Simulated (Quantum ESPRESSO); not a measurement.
**Fe: 7 runs along one coordinate**

System: Fe (P-1, 2 atoms in the cell).
Method: Kohn-Sham DFT of a periodic cell, LDA, GBRV 1.5 LDA, spin-polarised (Quantum ESPRESSO 7.5).

The 7 runs differ only in the geometry, by an even scaling of the cell at fixed fractional positions. The structure derives from a Materials Project entry.

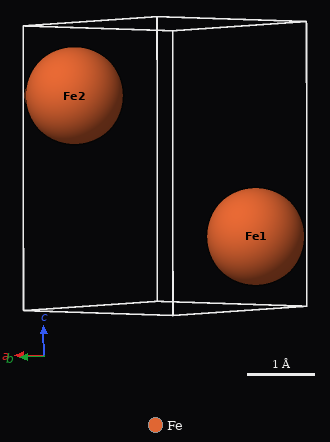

Figure 1. The structure of run 4 (spheres-only view of the cell of the calculation, seen at an oblique angle; atoms are numbered from 1 in the order of the input). An atom can appear more than once, as a periodic image.

**Input of run 4**
```
&CONTROL
  calculation = 'scf'
  prefix = 'pwscf'
  outdir = './tmp'
  pseudo_dir = './pseudo'
  tstress = .true.
  disk_io = 'nowf'
/
&SYSTEM
  ibrav = 0
  nat = 2
  ntyp = 1
  ecutwfc = 56
  ecutrho = 448
  nbnd = 27
  occupations = 'smearing'
  smearing = 'fd'
  degauss = 0.00367493
  nspin = 2
  starting_magnetization(1) = 0.1875
/
&ELECTRONS
  conv_thr = 4d-10
  electron_maxstep = 120
  mixing_beta = 0.3
/
ATOMIC_SPECIES
Fe    55.8450 fe_lda_v1.5.uspp.F.UPF
CELL_PARAMETERS angstrom
   2.4153734936    0.0000000000    0.0000000000
   1.2012560615    2.3586740141    0.0000000000
   0.0072576999   -0.0001609533    4.2730867543
ATOMIC_POSITIONS crystal
Fe     0.1369953700    0.2294846600    0.2499991000
Fe     0.8630046300    0.7705153400    0.7500009000
K_POINTS automatic
8 8 4 0 0 0
```

Command:
```bash
OMP_NUM_THREADS=1 mpirun -n 2 pw.x -nk 2 -in pw.in > pw.out
```

Run 5 differs from it as follows:
```diff
-   2.4153734936    0.0000000000    0.0000000000
-   1.2012560615    2.3586740141    0.0000000000
-   0.0072576999   -0.0001609533    4.2730867543
+   2.4313698107    0.0000000000    0.0000000000
+   1.2092116315    2.3742948270    0.0000000000
+   0.0073057655   -0.0001620192    4.3013861668
```

**Results, with one run withheld**

| run | volume per atom (Å³) | free energy per atom, from the lowest run given (meV) | pressure (GPa) |
| --- | --- | --- | --- |
| 1 | 11.442 | 0.00 | −9.32 |
| 2 | 11.685 | 16.52 | −12.53 |
| 3 | 11.929 | 37.83 | −15.50 |
| 4 | 12.172 | 63.27 | −17.97 |
| 5 | 12.415 | ? | ? |
| 6 | 12.659 | 123.91 | −21.92 |
| 7 | 12.902 | 158.53 | −23.68 |

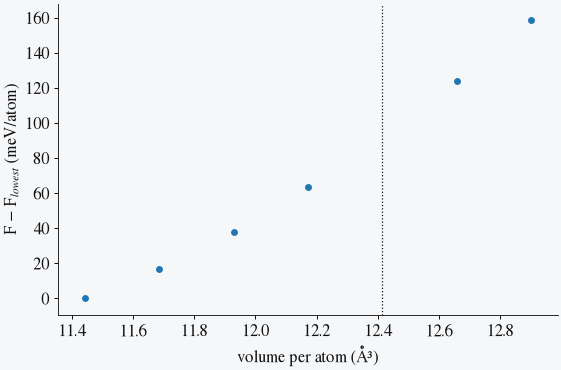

Figure 2. Free energy per atom of the runs given; the dotted line marks run 5.

What should run 5 give?

A cubic polynomial in V^(−2/3) (the Birch–Murnaghan form), fitted to the 6 runs given, misses them by at most 0.10 meV per atom. With x = V^(−2/3) − 0.18959 Å⁻², it reads F = 56.763 − 10366 x + 3.51e+05 x² + 1.1168e+06 x³ (meV per atom). At run 5 it gives 91.99 meV per atom, and the run itself gives 92.08. The slope of the fit gives a pressure −dF/dV of −20.05 GPa there, and the run prints −20.00 GPa. The two needn't agree exactly: the fit is approximate, and the printed stress is taken on a finite basis. The fit has no minimum inside this range.

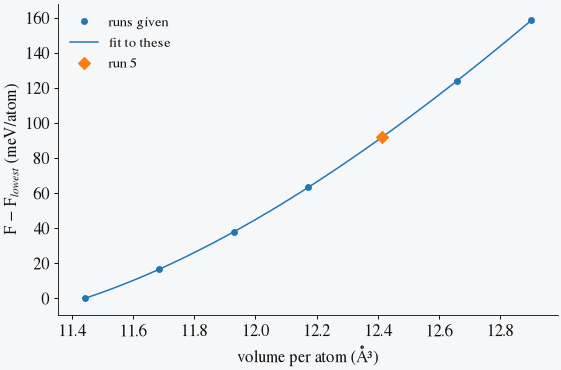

Figure 3. The fit and the withheld run.

**Some lines of the output (run 5)**
```
[...]
     total energy              =    -500.56871608 Ry
     total energy              =    -500.57008720 Ry
     total energy              =    -500.57035090 Ry
     total energy              =    -500.57038915 Ry
     total energy              =    -500.57040067 Ry
     total energy              =    -500.57040647 Ry
     total energy              =    -500.57040700 Ry
     total energy              =    -500.57040712 Ry
     total energy              =    -500.57040714 Ry
     the Fermi energy is    16.1386 ev
!    total energy              =    -500.57040714 Ry
     The total energy is F=E-TS. E is the sum of the following terms:
     Computing stress (Cartesian axis) and pressure
          total   stress  (Ry/bohr**3)                   (kbar)     P=     -200.02
```

Notes: Points of doubt noted for this run: coarse mesh.

Run times: 7 timed runs behind this (LDA single point; inputs of 2 atoms) took 34 to 38 s of wall time each (median 35 s), on 2 MPI ranks of Intel Xeon 6975P-C (Granite Rapids). The hosts were shared with other jobs.
